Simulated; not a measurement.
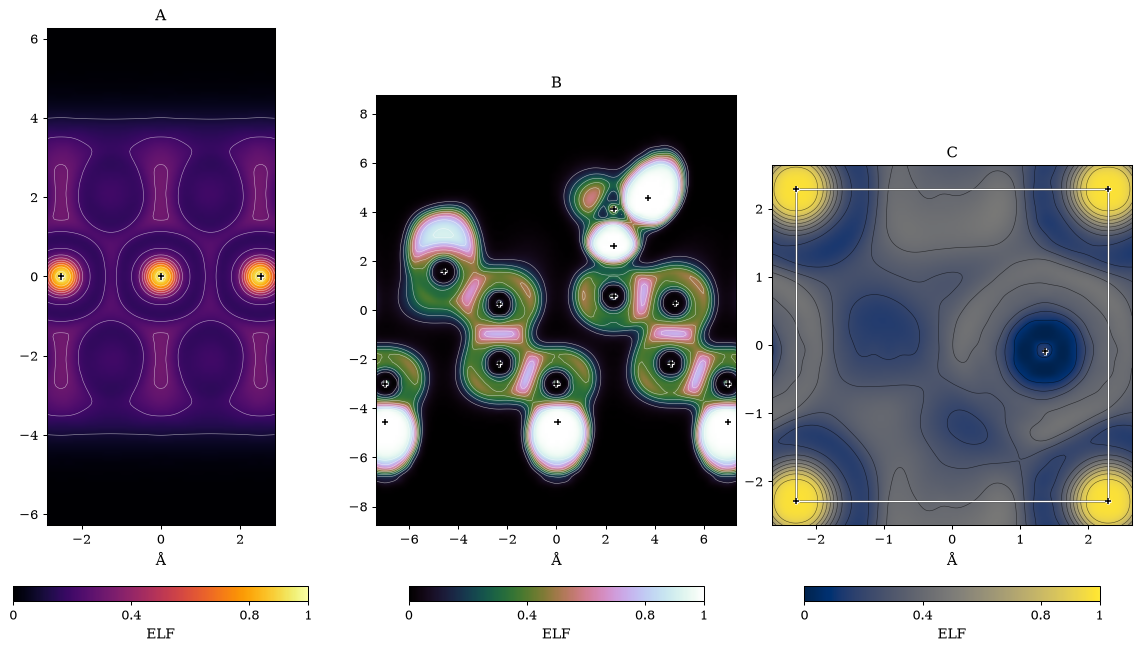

The electron localisation function of 3 systems, each on a plane through atoms (crosses mark nuclei in the plane).

Method: DFT PBE+D3(BJ), scalar-relativistic, plane waves, PAW.

System 1: Cu (slab), the (100) plane of the calculation cell, a cut from vacuum to vacuum. Computed without spin polarisation.

```
CELL_PARAMETERS angstrom
5.03937 0.00000 0.00000
-2.51968 4.36422 0.00000
0.00000 0.00000 20.11463
ATOMIC_POSITIONS crystal
Cu 0.33333 0.16667 0.39772
Cu 0.33333 0.66667 0.39772
Cu 0.83333 0.16667 0.39772
Cu 0.83333 0.66667 0.39772
Cu 0.66667 0.33333 0.50072
Cu 0.66667 0.83333 0.50072
Cu 0.16667 0.33333 0.50072
Cu 0.16667 0.83333 0.50072
Cu 0.00000 0.50000 0.60372
Cu 0.00000 0.00000 0.60372
Cu 0.50000 0.50000 0.60372
Cu 0.50000 0.00000 0.60372
```

System 2: SiGe$_{16}$H$_{8}$ (slab), the (110) plane of the calculation cell, a cut from vacuum to vacuum. 

System 3: CoGe, the (100) plane of the conventional cell. Space group P2₁3; a cell that goes back to a database of computed crystals (as listed there, or changed since), not necessarily the ambient phase; computed without spin polarisation.

**Match each panel to its system.**

Panel A is system 1, Cu: the plane holds Cu. Cu–Cu (2.52 Å): the ELF is about 0.20 at the midpoint (no localised pair shows between them). Panel B is system 2, SiGe$_{16}$H$_{8}$: the plane holds Ge, H and Si. Si–H (1.49 Å): the ELF is about 1 at the midpoint: a covalent bond by its length. Panel C is system 3, CoGe: the plane holds Co and Ge. Co–Ge (2.38 Å): the ELF is about 0.40 at the midpoint.

Wall-clock times: PBE+D3(BJ) cell relaxation (8 atoms), 86 s on 2 threads; PBE+D3(BJ) relaxation (2 runs, 12 to 25 atoms), 11 s to 2.8 min each on 4 to 8 threads. They ran on Intel Xeon Platinum 8259CL (Skylake/Cascade Lake) or Intel Xeon Platinum 8488C (Sapphire Rapids). The times give a sense of scale, and aren't a controlled comparison. The hosts were shared, and the program was a development build.
